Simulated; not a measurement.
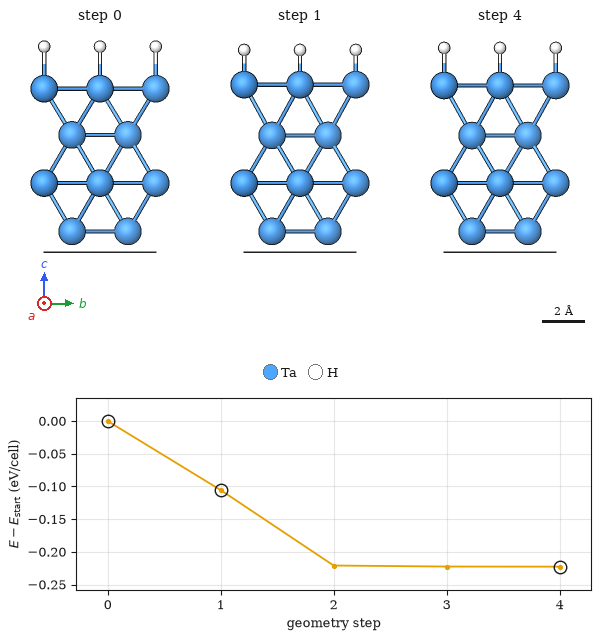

Frames of a constrained relaxation of a slab of composition Ta4H (cut from the Im-3m phase), marked on the history of the run. A ball-and-stick model of the 3 × 2 repeat of the cell, outlined in the plane, without the vacuum, seen along the a axis.

Case: H put at a top Ta site. The slab is the (1 1 0) face of Ta with H on it. 2 atoms are held fixed.

Method: DFT PBEsol, scalar-relativistic, plane waves, PAW. (plane-wave cutoff 420 eV; k-point mesh 11 × 11 × 1; occupations gaussian; smearing width 0.1 eV; no spin polarisation; dipole correction; atoms relaxed in a fixed cell; force threshold 0.03 eV/Å; at most 70 steps)

What happens along the run?

Answer. The energy falls by 0.223 eV per cell of the calculation in 4 geometry steps. The largest force component left free by the constraints goes from 2 to 0.0032 eV/Å. The largest move is that of a Ta atom, 0.15 Å along the normal (+c). Largest moves by element: Ta 0.15 Å, H 0.06 Å. The cell doesn't change. Some distances before and after: H–Ta 2.020 → 1.803 Å, Ta–Ta 2.759 → 2.909 Å, Ta–Ta 3.210 → 3.339 Å, Ta–Ta 2.834 → 2.810 Å. The run took 50 s on 2 threads of Intel(R) Xeon(R) Platinum 8488C (Sapphire Rapids), on a shared host, peak memory 0.55 GiB. From step 0 to 1: a Ta atom moves most (0.19 Å), energy −0.106 eV per cell of the calculation. From step 1 to 4: the H atom moves most (0.10 Å), energy −0.117 eV per cell of the calculation.

```
step  E − E(0), meV/atom  largest force component, eV/Å
   0                0.00                         1.9901
   1              -21.10                         1.9146
   2              -44.17                         0.1930
   3              -44.48                         0.0490
   4              -44.52                         0.0032
```

Limits of the set-up: the periodic images lie only 2.8 Å apart, so the values are limited by the cell's size.
